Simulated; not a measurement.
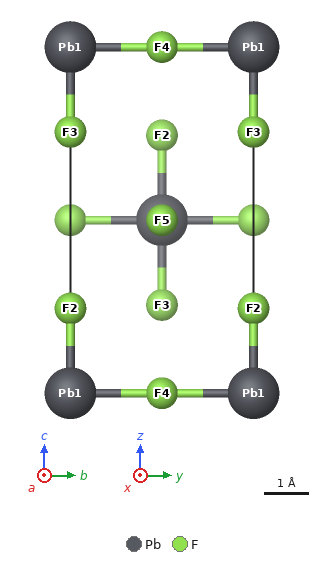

A scan of crystalline PbF4 (I4/mmm): the ratio of the cell's length along z to its lengths across, counted as 1 for the reference, is changed at fixed volume (a c/a path), with the atoms kept at their fractional coordinates. x, y and z are the Cartesian axes of the input. The picture shows the reference cell. Style: ball-and-stick. Shown: the conventional cell (2 times the calculation's cell), along the a axis. Lengths and directions refer to the drawn axes.

Theory: DFT PBEsol, scalar-relativistic, plane waves, PAW. Set-up: plane-wave cutoff 420 eV; k-point mesh 10 × 10 × 10; occupations gaussian; smearing width 0.05 eV; no spin polarisation. Energies (free energies at the smearing named) are counted from the cell as listed in its source, which wasn't relaxed.

```
CELL_PARAMETERS angstrom
-2.12350 2.12350 4.01500
2.12350 -2.12350 4.01500
2.12350 2.12350 -4.01500
ATOMIC_POSITIONS crystal
Pb 0.00000 0.00000 0.00000
F 0.24500 0.24500 0.00000
F 0.75500 0.75500 0.00000
F 0.50000 0.00000 0.50000
F 0.00000 0.50000 0.50000
```

### Give the energy at each point (the relative ratio: 0.80, 0.85, 0.92, 0.96, 1.00, 1.05, 1.10, 1.20, 1.30).

| axial ratio over its reference value | ΔE (meV/atom) |
| --- | --- |
| 0.80 | 533 |
| 0.85 | 261 |
| 0.92 | 60 |
| 0.96 | 12 |
| 1.00 | 0 |
| 1.05 | 26 |
| 1.10 | 88 |
| 1.20 | 296 |
| 1.30 | 581 |

Of the computed points the lowest is at the relative ratio 1.00, 0 meV/atom. At the ends of the scan the energy is 533 meV/atom (0.80) and 581 meV/atom (1.30). The unrelaxed reference is under a pressure of 3.6 GPa. The distortion keeps the space group I4/mmm. At the relative ratio 1.30 the cell of the drawing goes a 4.247 → 3.891 Å, b 4.247 → 3.891 Å, c 8.030 → 9.565 Å. The band gap on the mesh, 2.14 eV in the reference, closes at 1.30.

Run times: 9 of the runs behind this (PBEsol single point; inputs of 5 atoms) needed 5 to 7.2 s of wall time each (median 5.6 s), on one thread of Intel Xeon 6975P-C (Granite Rapids). Launch command: `dft run input.yaml --threads 1 --pin off --max-ram 2560MiB --backend cpu --events-out ev --progress --plain --runs-dir out`. The hosts were shared, so the times are rough. The program was a development build.
